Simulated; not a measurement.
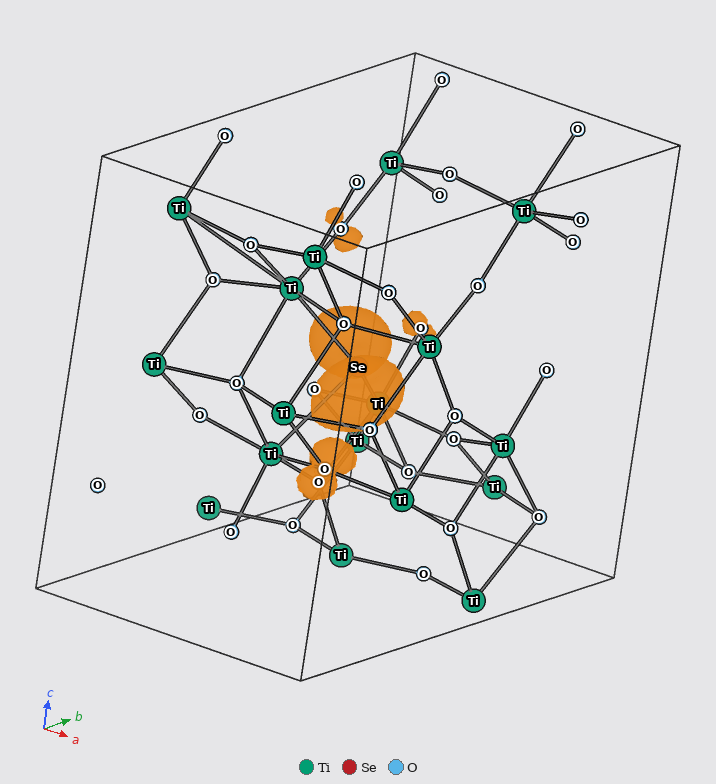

Figure. Se on an oxygen site in TiO2 (48-site supercell, relaxed). Density of the Kohn–Sham states between −0.84 and −0.71 eV from the Fermi level (set midway between the highest filled and lowest empty level), scaled to one electron: orange surface at 0.04 1/Å³, in the supercell (defect at the centre) seen at an oblique angle.

Host space group C2/m; k mesh 2×2×1, Gaussian smearing of 0.05 eV; spin-polarised. The Se atom has relaxed 0.8 Å away from where it was put; distances are from its end position. The host cell comes from a database of computed structures, not from a measurement. Periodic copies of the defect are only 7.5 Å apart, so its states may overlap. The defect started at one place with small seeded moments; other sites and spin states weren't tried.

Theory: DFT PBE, scalar-relativistic, plane waves, PAW.

In a PAW calculation such maps are meaningful between the atoms, not at the nuclei.

Describe this state.

The summed density of these states is localised: about 85 % of it stands above the even share that like atoms far from the site hold, and about 85 % lies on the twelve atoms within 3.1 Å of the site, out of 48. The largest shares are on the Se atom at the site (55 %) and one O atom 2.9 Å from the site (10 %).
- Shares are sums over atomic cells sized by the Bader volumes.
- Projected on a minimal set of atomic orbitals, a measure other than the cells, its character is Se 4p (55 %), O 2p (25 %) and Ti 3d (15 %).
- The window holds 2 spin-orbitals, filled.
- The perfect supercell's gap on this k mesh is 2.8 eV (semilocal functionals narrow gaps, and a coarse mesh can miss the band edges).

Run times: 6.7 min (state densities), 23 s (perfect supercell) and 5.2 min (neutral defect), on 4 threads of Arm Neoverse N1 (shared host).
